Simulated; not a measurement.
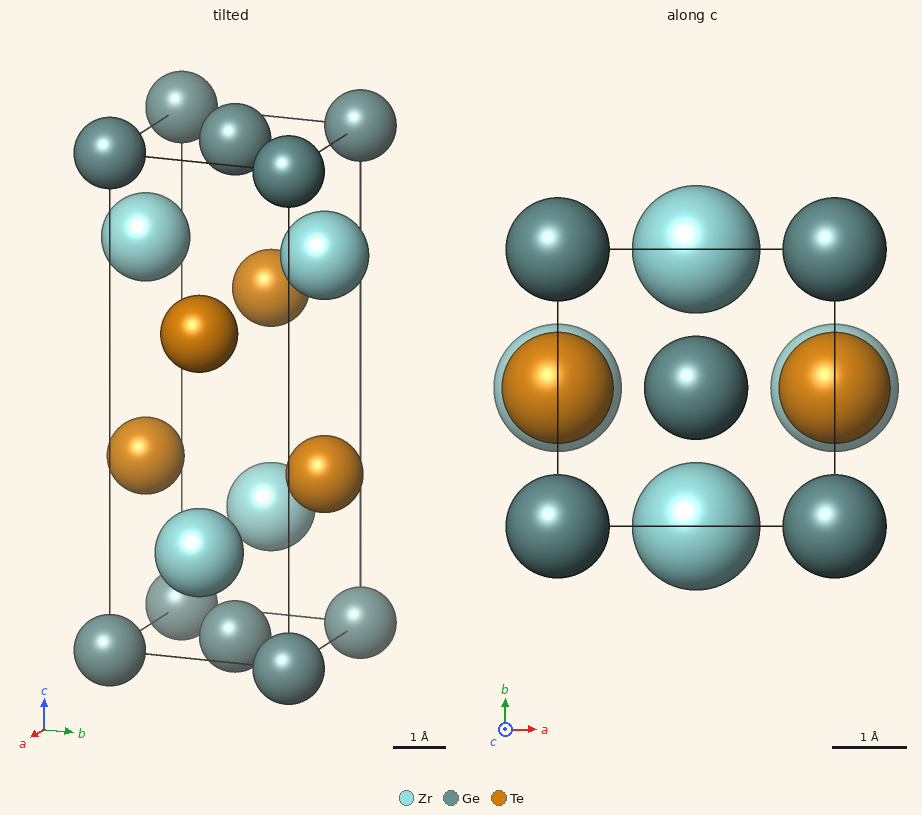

The figure gives a spheres-only picture of the atoms, viewed slightly off an axis and along the c axis. The conventional unit cell is outlined; an atom on or near a face, edge or corner is repeated at each equivalent position. Cell: a = 3.77 Å, b = 3.77 Å, c = 10.05 Å, α = 90.00°, β = 90.00°, γ = 90.00°.

It goes back to a structure as deposited in the Crystallography Open Database. Earlier steps of the study may have refined or changed the cell and positions. It was run through an electronic-structure code as a DFT input.

**In words:**

Chemical formula ZrGeTe. It belongs to space group P4/nmm (No. 129) and has a primitive tetragonal lattice. Prototype: PbFCl type. Cell content 2 Zr, 2 Ge, 2 Te; Z = 2. Each Zr has four Ge and four Te (about 2.9 Å to Ge, 3.0 Å to Te). About every Ge there are four Zr and four Ge (about 2.9 Å to Zr, 2.7 Å to Ge). Te bonds to four Zr at about 3.0 Å. Not all metal-metal contacts are counted.

Level of theory and settings: DFT r2SCAN, scalar-relativistic, plane waves, PAW, wavefunction cutoff 500 eV, k-point mesh 10×10×4, Gaussian smearing of 0.1 eV, no spin polarisation.

**What does the calculation say: metal or gapped?**

A metal: bands cross the Fermi level.

**What are the atomic charges by Bader's partition?**

Zr +1.62 e; Ge -0.65 e; Te -0.97 e.

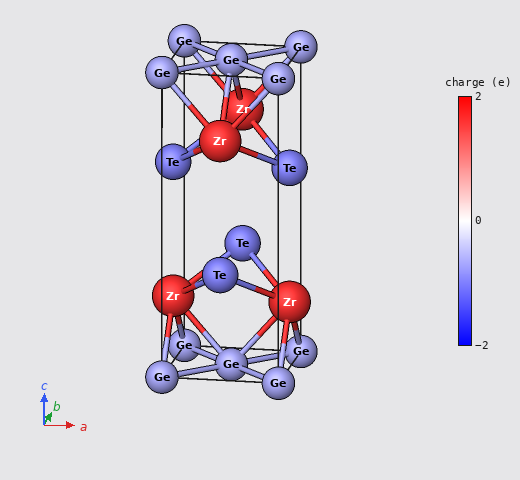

The atoms coloured by those charges. The run's cell of 6 atoms is drawn.

**Does this geometry sit at a stationary point of the energy?**

Yes. All forces vanish to within 0.01 eV/Å. The pressure is 0.0 GPa, close to zero.

Timing: the r2SCAN single point behind this (6 atoms in its input) took 3.4 min on one thread (processor not recorded). The program was a development build.
